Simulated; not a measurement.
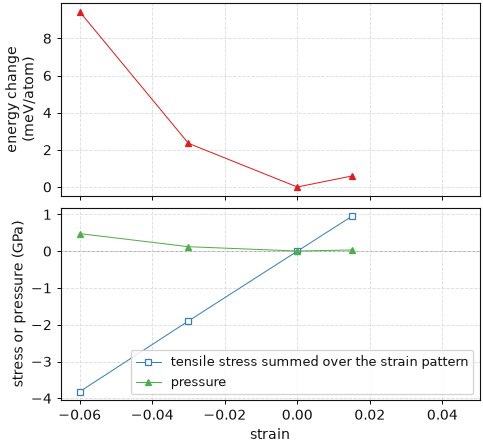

The picture above shows the energy change, tensile stress summed over the strain pattern and pressure against strain for Cu₂O, space group Pn-3m (No. 224).

The given structure:
```
CELL_PARAMETERS angstrom
4.29824 0.00000 0.00000
0.00000 4.29824 0.00000
0.00000 0.00000 4.29824
ATOMIC_POSITIONS crystal
Cu 0.25000 0.25000 0.25000
Cu 0.25000 0.75000 0.75000
Cu 0.75000 0.75000 0.25000
Cu 0.75000 0.25000 0.75000
O 0.00000 0.00000 0.00000
O 0.50000 0.50000 0.50000
```

Calculation: homogeneous strain of a crystal along one Voigt pattern with engineering shear, fractional coordinates fixed, by plane-wave density functional theory with PAW datasets, free energies less that of the undisturbed cell, pressure positive in compression; scalar-relativistic. Level: PBE, no spin polarisation.

```tsv
setting	value
wave cutoff	420 eV
k mesh	8×8×8
occupations	Gaussian
smearing width	0.05 eV
k shift	(0, 0, 0) (mesh steps)
start	relaxed
strain pattern	(0, 0, 0, 0, 1, 0) (xx yy zz yz xz xy with engineering shear)
```

The point at strain 0.045 is left out of the plot. What does the calculation give there?

```
strain  energy change (meV/atom)  tensile stress summed over the strain pattern (GPa)  pressure (GPa)
 0.045                      5.30                                                2.854           0.271
```

Cost: 5 of the runs behind this (PBE single point; inputs of 6 atoms) took 21 to 73 s of wall time each (median 58 s), on one thread of Intel Xeon at 2.5 GHz (Skylake/Cascade Lake). Launch command: `dft run input.yaml --threads 1 --pin off --max-ram 2560MiB --backend cpu --events-out ev --progress --plain --runs-dir out`. The hosts were shared, so the times are rough. The program was a development build.
